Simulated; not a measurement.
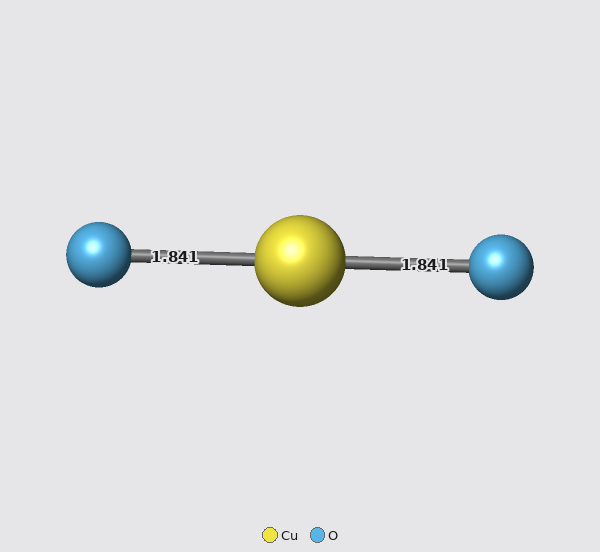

The surroundings of site Cu1 (at 0.000, 0.000, 0.000) in CuRhO2 (R-3m), with bond lengths in Å.

Origin of the cell: the geometry relaxed with DFT, HSE06, plane waves, PAW.

```yaml
crystal:
  lattice:
    - [3.08114, 0.00000, 0.00000]
    - [-1.54057, 2.66835, 0.00000]
    - [0.00000, 0.00000, 17.00290]
  atoms:
    - { symbol: Cu, position: [0.00000, 0.00000, 0.00000] }
    - { symbol: Rh, position: [0.66667, 0.33333, 0.83333] }
    - { symbol: O, position: [0.00000, 0.00000, 0.89170] }
    - { symbol: O, position: [0.33333, 0.66667, 0.77497] }
    - { symbol: Cu, position: [0.66667, 0.33333, 0.33333] }
    - { symbol: Rh, position: [0.33333, 0.66667, 0.16667] }
    - { symbol: O, position: [0.66667, 0.33333, 0.22503] }
    - { symbol: O, position: [0.00000, 0.00000, 0.10830] }
    - { symbol: Cu, position: [0.33333, 0.66667, 0.66667] }
    - { symbol: Rh, position: [0.00000, 0.00000, 0.50000] }
    - { symbol: O, position: [0.33333, 0.66667, 0.55836] }
    - { symbol: O, position: [0.66667, 0.33333, 0.44164] }
```

Bond valence s = exp((R0 − d)/b), R0 fitted to published crystal structures with b = 0.37 Å; R0 in Å: Cu+–O 1.566; Cu2+–O 1.664.

Which oxidation state of Cu do these bonds support?

With the Cu+ parameters the computed sum is 2 × 0.476 = 0.95. With the Cu2+ parameters the computed sum is 2 × 0.620 = 1.24. The sum matches its own assumption best for Cu+, which also balances the formula's charge.

Further R0 (Å): Rh3+–O 1.793.

And over the whole structure?

| site | x, y, z | formal valence | bond-valence sum | difference |
| --- | --- | --- | --- | --- |
| Cu1 | 0.000, 0.000, 0.000 | +1 | 1.01 | 0.01 |
| Rh1 | 0.667, 0.333, 0.833 | +3 | 3.14 | 0.14 |
| O1 | 0.000, 0.000, 0.892 | −2 | 2.07 | 0.07 |

These sums include all anions within 5 Å. The global instability index (root mean square of the differences over all atoms) is 0.09 v.u.: little strain.

Cost: the HSE06 relaxation behind this (4 atoms in its input) took 4.5 min of wall time on one NVIDIA H100 GPU, with 2 threads of AMD EPYC 7R13 (Zen 3). The host was shared, and the program was a development build.
